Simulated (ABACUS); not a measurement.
# A series of single points on AlP

System: AlP (F-43m, 2 atoms in the cell).
Method: Kohn-Sham DFT of a periodic cell, PBEsol, PseudoDojo NC SR 0.4.1 PBEsol standard, no spin polarisation (ABACUS 3.10.1).

The 7 runs differ only in the geometry, by an even scaling of the cell at fixed fractional positions. The structure derives from an entry of the Crystallography Open Database.

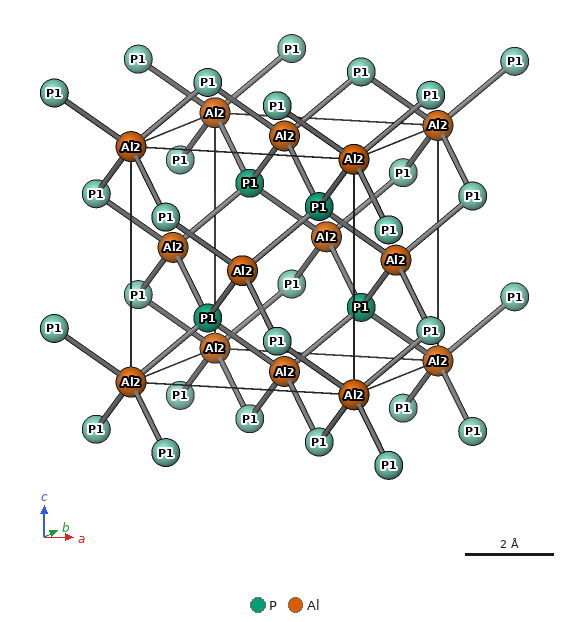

Figure 1. The structure of run 4 (ball-and-stick view of the cell 4 times as large as that of the calculation, set on its symmetry axes, seen slightly off an axis; neighbours outside the cell are drawn fainter; atoms are numbered from 1 in the order of the input). An atom can appear more than once, as a periodic image.

**Input file of run 4**
```
INPUT_PARAMETERS
suffix              AlP
calculation         scf
basis_type          pw
pseudo_dir          ./
symmetry            1
dft_functional      pbesol
ecutwfc             44
pseudo_rcut         7
nspin               1
nbands              8
ks_solver           dav
smearing_method     fd
smearing_sigma      0.00367493
scf_thr             1e-08
scf_nmax            100
mixing_type         broyden
mixing_beta         0.7
cal_force           1
cal_stress          1
kpar                4
```

**File STRU of run 4**
```
ATOMIC_SPECIES
P 30.9738 P.upf
Al 26.9815 Al.upf

LATTICE_CONSTANT
1.8897261246

LATTICE_VECTORS
0.0000000000 2.7255000000 2.7255000000
2.7255000000 0.0000000000 2.7255000000
2.7255000000 2.7255000000 0.0000000000

ATOMIC_POSITIONS
Direct

P
0.0
1
0.7500000000 0.7500000000 0.7500000000 1 1 1

Al
0.0
1
0.0000000000 0.0000000000 0.0000000000 1 1 1
```

**File KPT of run 4**
```
K_POINTS
0
Gamma
8 8 8 0 0 0
```

Command:
```bash
OMP_NUM_THREADS=1 mpirun -np 4 abacus > log
```

Run 2 differs from it as follows:
```diff
-0.0000000000 2.7255000000 2.7255000000
-2.7255000000 0.0000000000 2.7255000000
-2.7255000000 2.7255000000 0.0000000000
+0.0000000000 2.6886644034 2.6886644034
+2.6886644034 0.0000000000 2.6886644034
+2.6886644034 2.6886644034 0.0000000000
```

**Results, with one run withheld**

| run | volume per atom (Å³) | free energy per atom, from the lowest run given (meV) | pressure (GPa) | gap on the mesh (eV) |
| --- | --- | --- | --- | --- |
| 1 | 19.031 | 29.44 | 7.21 | 1.30 |
| 2 | 19.436 | ? | ? | ? |
| 3 | 19.841 | 4.59 | 2.78 | 1.39 |
| 4 | 20.246 | 0.01 | 0.88 | 1.43 |
| 5 | 20.651 | 0.00 | −0.84 | 1.46 |
| 6 | 21.056 | 4.12 | −2.39 | 1.50 |
| 7 | 21.461 | 11.97 | −3.80 | 1.53 |

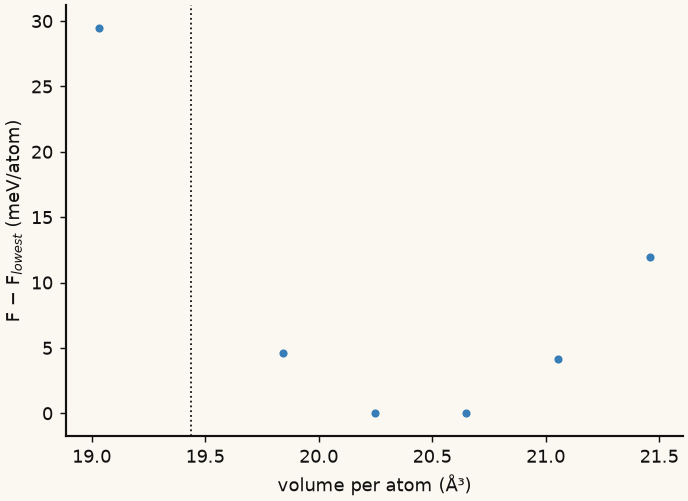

Figure 2. Free energy per atom of the runs given; the dotted line marks run 2.

Fit the runs given and predict run 2.

A cubic polynomial in V^(−2/3) (the Birch–Murnaghan form), fitted to the 6 runs given, misses them by under 0.01 meV per atom. With x = V^(−2/3) − 0.13414 Å⁻², it reads F = −0.42039 + 567.86 x + 6.9594e+05 x² + 2.1237e+05 x³ (meV per atom). At run 2 it gives 14.22 meV per atom, and the run itself gives 14.22. The slope of the fit gives a pressure −dF/dV of 4.88 GPa there, and the run prints 4.88 GPa. The fit has its minimum at 20.448 Å³ per atom, where V d²F/dV² gives 86.7 GPa: the bulk modulus at this level, since symmetry fixes the shape and the positions. The gap on the mesh goes, without turning, from 1.30 eV in run 1 to 1.53 eV in run 7; run 2 has 1.34 eV. These are gaps of this functional on this mesh, which can miss the band edges; they aren't the measured gap.

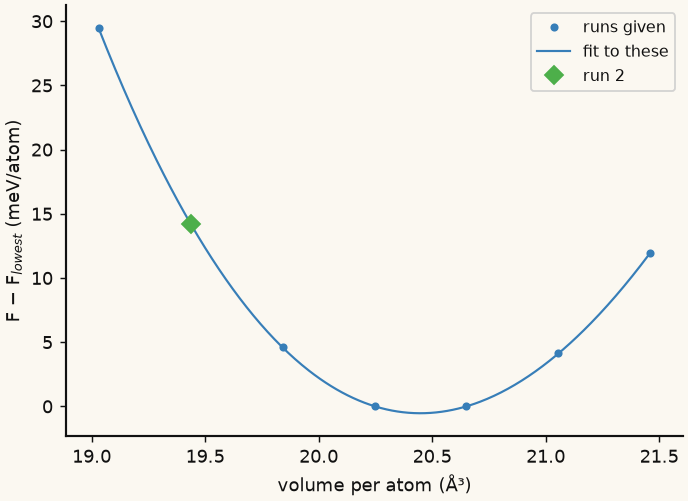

Figure 3. The fit and the withheld run.

**Some lines of the output (run 2)**
```
[...]
                          Volume (Bohr^3) = 262.323
                             Volume (A^3) = 38.8722
 E_Fermi        0.4133409738         5.6237924599
 E_Fermi        0.4463207253         6.0725049997
 E_Fermi        0.4463719499         6.0732019454
 E_Fermi        0.4484918268         6.1020443506
 E_Fermi        0.4487988976         6.1062222635
 E_Fermi        0.4487659850         6.1057744653
 E_KS(sigma->0) -18.5645431696       -252.5835678731
 E_Fermi        0.4487608163         6.1057041409
 final etot is -252.58356789 eV
 EFERMI = 6.1057041409 eV
 TOTAL-PRESSURE: 48.794594 KBAR
 !FINAL_ETOT_IS -252.5835678886776918 eV
```

Cost: 7 timed runs behind this (PBEsol equation of state; inputs of 2 atoms) needed 2.6 to 2.9 s of wall time each (median 2.7 s), on 4 MPI ranks of AMD EPYC 7R43 (Zen 3). The hosts were shared, so the times are rough.
